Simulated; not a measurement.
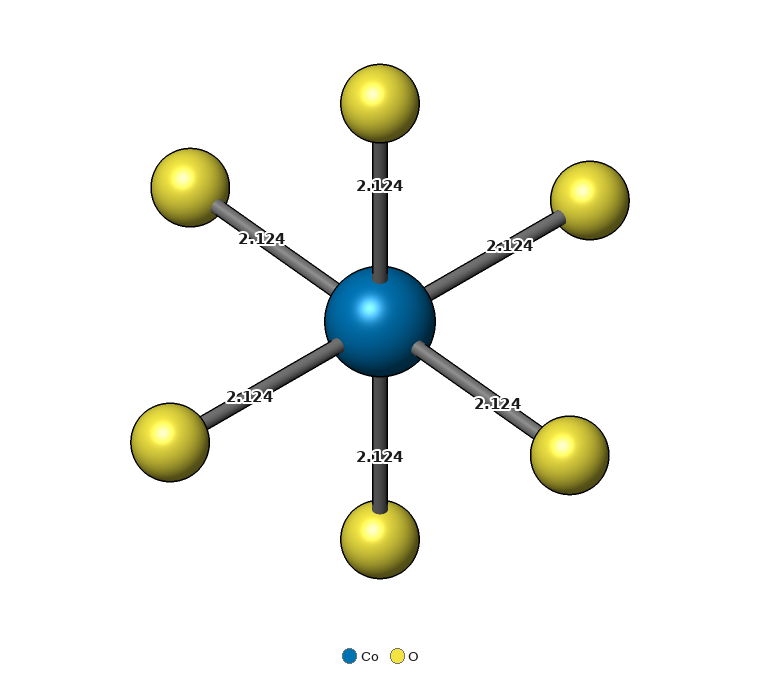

The surroundings of site Co1 (at 0.000, 0.000, 0.000) in CoO in space group Fm-3m, with bond lengths in Å.

Origin of the cell: the geometry relaxed with DFT PBE, scalar-relativistic, plane waves, PAW.

```
CELL_PARAMETERS angstrom
4.24804 0.00000 0.00000
0.00000 4.24804 0.00000
0.00000 0.00000 4.24804
ATOMIC_POSITIONS crystal
Co 0.00000 0.00000 0.00000
O 0.00000 0.00000 0.50000
Co 0.00000 0.50000 0.50000
O 0.00000 0.50000 0.00000
Co 0.50000 0.00000 0.50000
O 0.50000 0.00000 0.00000
Co 0.50000 0.50000 0.00000
O 0.50000 0.50000 0.50000
```

Bond valence s = exp((R0 − d)/b), R0 fitted to published crystal structures with b = 0.37 Å; R0 in Å: Co2+–O 1.696; Co3+–O 1.685.

Which oxidation state of Co do these bonds support?

Answer. With the Co2+ parameters the computed sum is 6 × 0.315 = 1.89. With the Co3+ parameters the computed sum is 6 × 0.305 = 1.83. The sum matches its own assumption best for Co2+, which also balances the formula's charge.

And over the whole structure?

Answer.
```
site              x, y, z  formal valence  bond-valence sum  difference
 Co1  0.000, 0.000, 0.000              +2              1.93       -0.07
  O1  0.000, 0.000, 0.500              −2              1.93       -0.07
```

These sums include all anions within 5 Å. The global instability index (root mean square of the differences over all atoms) is 0.07 v.u.: little strain. Cells relaxed with PBE tend to have slightly long bonds, which would lower such sums; a cell held at other lengths needn't follow.

Time and hardware: the PBE cell relaxation behind this (8 atoms in its input) took 29 s (wall time) on one thread of Intel Xeon 6975P-C (Granite Rapids), with a peak memory of 0.58 GiB. Command: `dft run input.yaml --threads 1 --pin off --max-ram 2560MiB --backend cpu --events-out ev --progress --plain --runs-dir out`. The host was shared with other jobs. The program was a development build.
